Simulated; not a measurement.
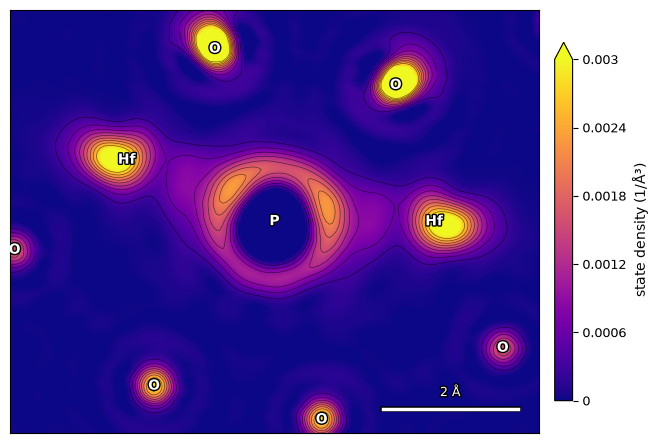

Figure 1: P on an oxygen site in HfO2 (48-site supercell, relaxed). Density of the Kohn–Sham states between +0.29 and +0.55 eV from the Fermi level (set midway between the highest filled and lowest empty level), scaled to one electron: a map on a plane through the defect site (centre) and two of its neighbours; periodic copies of the defect may show near the edges.

Host space group P2_12_12; k mesh 2×2×2, Gaussian smearing of 0.05 eV; spin-polarised. The P atom has relaxed 0.4 Å away from where it was put; distances are from its end position. The host cell comes from a database of computed structures, not from a measurement. Periodic copies of the defect are only 8.7 Å apart, so its states may overlap. The defect started at one place with small seeded moments; other sites and spin states weren't tried.

These are results of an electronic-structure code, DFT PBE, scalar-relativistic, plane waves, PAW, not measurements.

In a PAW calculation such maps are meaningful between the atoms, not at the nuclei.

### Describe this state.

The state is localised: about 80 % of it stands above the even share that like atoms far from the site hold, and about 85 % lies on the 13 atoms within 2.8 Å of the site, out of 48. The largest shares are on the P atom at the site (50 %) and two O atoms 2.6 Å from the site (10 % together).
Shares are sums over atomic cells sized by the Bader volumes.
Projected on a minimal set of atomic orbitals, a measure other than the cells, its character is P 3p (50 %), O 2p (25 %) and Hf 5d (20 %).
The window holds 1 spin-orbital, empty, all of one spin.
The perfect supercell's gap on this k mesh is 3.9 eV (semilocal functionals narrow gaps, and a coarse mesh can miss the band edges).

Run times: 10 min (state densities), 45 s (perfect supercell) and 7.9 min (neutral defect), on 4 threads of Arm Neoverse N1, on a shared host.
